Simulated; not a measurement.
The coordinates of a crystal:

```
CELL_PARAMETERS angstrom
2.68920 0.00000 0.00000
0.00000 2.68920 0.00000
0.00000 0.00000 3.68901
ATOMIC_POSITIONS crystal
Rh 0.00000 0.00000 0.00000
Rh 0.50000 0.50000 0.50000
```

Q: Give a crystallographic description of this input.

A: The element is rhodium. The lattice is body-centred tetragonal and the space group I4/mmm (No. 139). The cell holds two atoms. About every Rh there are twelve Rh in a cuboctahedral arrangement at 2.65 to 2.69 Å. The bonds build a three-dimensional framework.

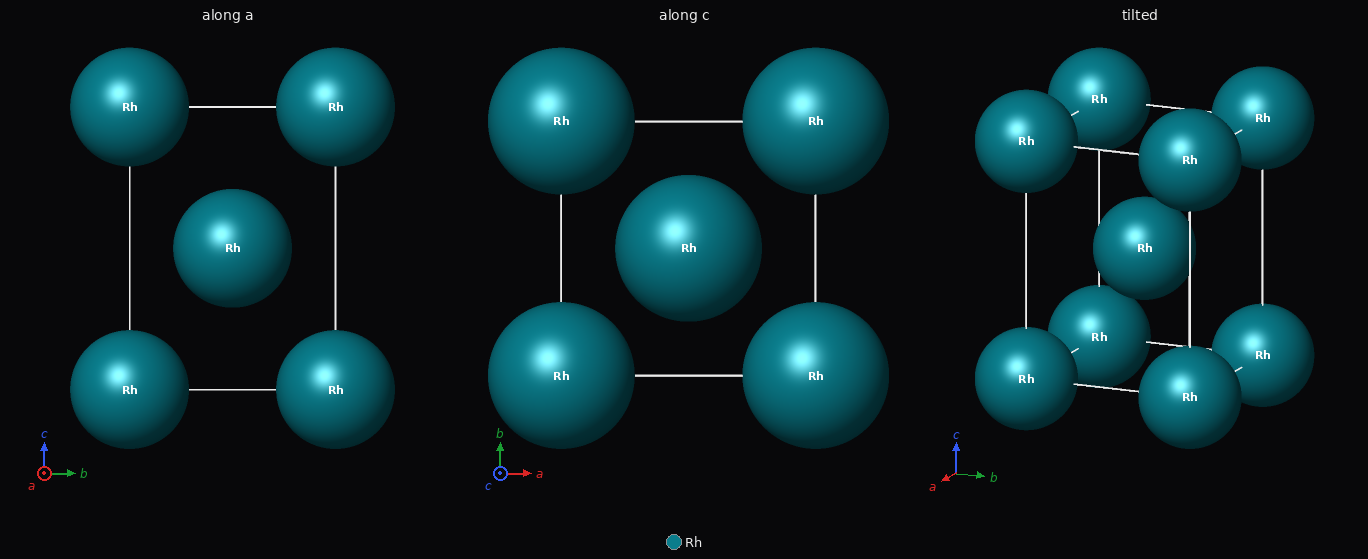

This spheres-only model is shown along the a axis, along the c axis and slightly off an axis. Atoms at the boundary of the conventional unit cell (the box) are drawn once for each face, edge or corner they touch.

It goes back to a structure as deposited in the Crystallography Open Database. The cell was then strained or its atoms displaced on purpose. A calculation with the program used it as input.

At this level of theory the run's own cell isn't at rest (compressed, at 15 GPa), so its distances can differ from those at equilibrium, the more so the softer the solid.

Cost: the PBE single point behind this took 17 s (wall time) on one thread of Intel Xeon at 2.5 GHz (Skylake/Cascade Lake), with a peak memory of 0.44 GiB. Launch command: `dft run input.yaml --threads 1 --pin off --max-ram 2560MiB --backend cpu --events-out ev --progress --plain --runs-dir out`. The host was shared with other jobs. The program was a development build.
